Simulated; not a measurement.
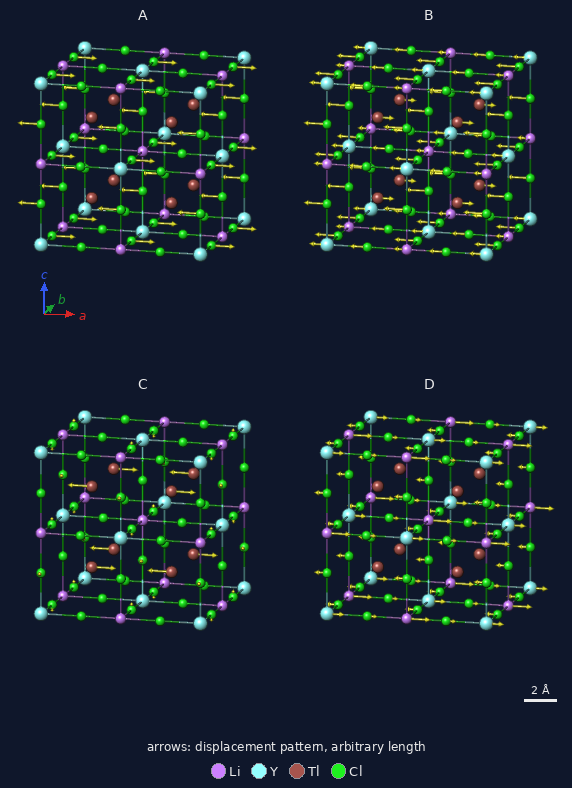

Four optical modes of solid LiYTl$_{2}$Cl$_{6}$ at the zone centre, in no order (one member of each degenerate set). The yellow arrows are the displacements of the atoms (eigenvector over the root of the mass), of arbitrary overall length and sign. Style: ball-and-stick. Shown: the conventional cell (4 times the calculation's cell), slightly off an axis. Lengths and directions refer to the drawn axes.

Method: DFT PBE, scalar-relativistic, plane waves, PAW. Settings: plane-wave cutoff 420 eV; k-point mesh 4 × 4 × 4; occupations gaussian; smearing width 0.05 eV; no spin polarisation.

Frequencies are those without the non-analytic (LO–TO) term.

Question: Order them from the lowest to the highest frequency (imaginary ones first).

Answer: B (28i cm⁻¹), C (14i cm⁻¹), A (63 cm⁻¹), D (109 cm⁻¹). B, T₁u: All motion is along a; it mainly bends the Cl–Li, Cl–Y bonds; the kinetic energy is shared as Cl 48 %, Tl 42 %, Y 10 %. C, T₂g: The Li and Y atoms stay at rest; atoms of one kind move against one another, with no net shift of any sublattice; the Cl–Li, Cl–Y bond lengths don't change to first order, so for these it is a bending, tilting or sliding motion; the kinetic energy is shared as Tl 99 %, Cl 1 %. A, T₂u: The Li and Y and Tl atoms stay at rest; all motion is along a; atoms of one kind move against one another, with no net shift of their sublattice; the Cl–Li, Cl–Y bond lengths don't change to first order, so for these it is a bending, tilting or sliding motion. D, T₁u: The Tl atoms hardly move; all motion is along a; it mainly bends the Cl–Li, Cl–Y bonds; the kinetic energy is shared as Cl 48 %, Y 42 %, Li 9 %, Tl 1 %. Not drawn: 1 imaginary level (53i cm⁻¹), so the structure is unstable.

Run time: the PBE phonon run behind this took 42 s of wall time on 2 threads of Intel Xeon Platinum 8259CL (Skylake/Cascade Lake), with a peak memory of 0.77 GiB. Command: `dft run input.yaml --threads 2 --pin off --max-ram 5120MiB --backend cpu --events-out ev --progress --plain --runs-dir out`. The host was shared, and the program was a development build.
